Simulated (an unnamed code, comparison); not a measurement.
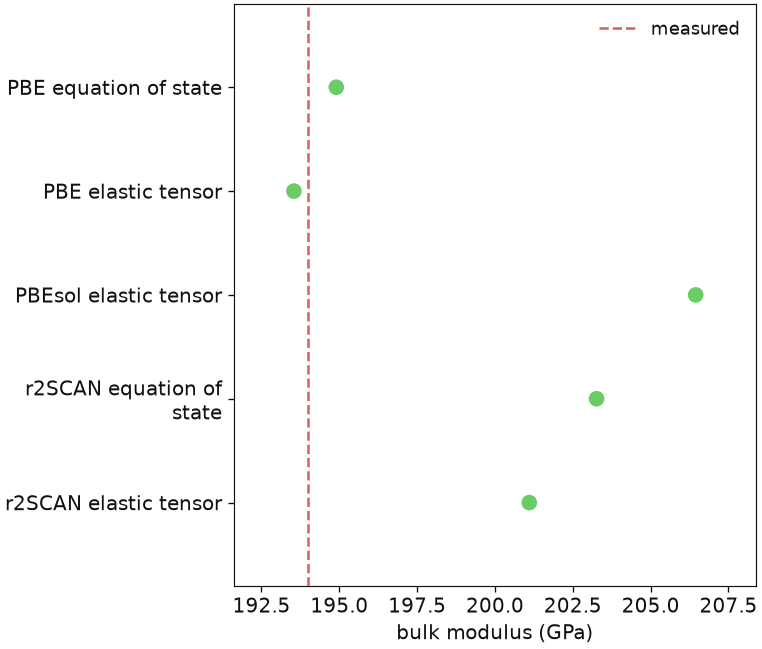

Calculation (unnamed code): density functional and related methods for the ideal system with static nuclei, beside a published experiment.

The given structure:
```
CELL_PARAMETERS angstrom
-1.65128 1.65128 1.65128
1.65128 -1.65128 1.65128
1.65128 1.65128 -1.65128
ATOMIC_POSITIONS crystal
Ta 0.00000 0.00000 0.00000
```

**Figure.** Bulk modulus by several levels of theory beside the measured value for Ta (bcc), space group Im-3m (No. 229).

The measurement: ultrasonic measurement, 0-0.5 GPa; earlier literature measurement.

Settings: PBE equation of state: 420 eV, k mesh 20×20×20; PBE elastic tensor: 420 eV, k mesh 20×20×20, own relaxed cell; PBEsol elastic tensor: 420 eV, k mesh 20×20×20, own relaxed cell; r2SCAN equation of state: 500 eV, k mesh 20×20×20; r2SCAN elastic tensor: 500 eV, k mesh 20×20×20, own relaxed cell.

Where a cell is printed it is the start; the values come from the cell relaxed at the level named.

The measured value is 194 GPa. Nearest: PBE elastic tensor. From nearest to farthest: PBE elastic tensor 193.5 (−0.2 %); PBE equation of state 194.9 (+0.5 %); r2SCAN elastic tensor 201.1 (+3.7 %); r2SCAN equation of state 203.3 (+4.8 %); PBEsol elastic tensor 206.4 (+6.4 %) (values in GPa). All levels that don't agree with it within its uncertainty lie above the measurement.

Keep in mind: measured value quoted from an earlier experiment; about the measurement: literature ultrasonic value, corrected from adiabatic to isothermal; about the measurement and the calculation: same quantity; ultrasonic value corrected to isothermal, against the static value; runs made as convergence tests (coarser mesh, lower cutoff, thinner slab) are left out here.

Notes kept with the whole set of runs made for this paper; some concern runs or levels that aren't shown here:
- Warning in the output of PBE, cutoff lowered to 240 eV probe on 8×8×8, PBE, cutoff lowered to 240 eV relax on 18×18×18, PBE, cutoff lowered to 240 eV tightm on 20×20×20, PBE, cutoff lowered to 240 eV eos on 20×20×20, PBE, cutoff lowered to 240 eV elastic on 20×20×20: Warning: basis.ecutwfc = 240 eV is below the records' recommended 420 eV, and the density's cutoff is lower with it unless basis.ecutrho_ratio is high enough to keep the records' density cutoff: compare with a run at a higher cutoff
- Cells, moduli and phonons were computed without spin-orbit coupling.
- The crystal is metallic or has a gap under 0.25 eV in these runs, so it is treated with smearing and without the long-range dipole term; phonons and elastic constants depend on mesh and smearing, which were not converged separately.
- The levels marked 'coarse k mesh' or 'cutoff lowered' are unconverged on purpose, to show what the saving costs.
- The runs used are flagged as follows: the cutoff lies below the one recommended for the datasets (PBE, cutoff lowered to 240 eV probe on 8×8×8, PBE, cutoff lowered to 240 eV relax on 18×18×18, PBE, cutoff lowered to 240 eV tightm on 20×20×20, PBE, cutoff lowered to 240 eV eos on 20×20×20).
- The levels differ in their occupations: smearing of 0.15 eV for PBE, coarse k mesh, PBE, cutoff lowered to 240 eV, PBE, PBEsol, r2SCAN; smearing of 0.1 eV for LDA, PBE+D3(BJ), PBE, r2SCAN.

Time and hardware: 18 of the runs behind this (unnamed code) needed 0.33 to 90 s of wall time each (median 11 s), on one thread of various AMD EPYC, Arm Neoverse and Intel Xeon processors (where recorded). Among them: PBE single point (2 runs), 0.33 to 0.45 s each; PBEsol cell relaxation (2 runs), 6.5 to 6.7 s each; PBE+D3(BJ) cell relaxation, 13 s; LDA cell relaxation, 13 s; PBE elastic-constant run (3 runs), 6.2 to 68 s each; r2SCAN elastic-constant run, 90 s. Launch command: `dft run input.yaml --threads 1 --pin off --max-ram 2560MiB --backend cpu --events-out ev --progress --plain --runs-dir out`. This isn't a like-for-like benchmark. Some hosts were shared with other jobs. The unnamed code was a development build.
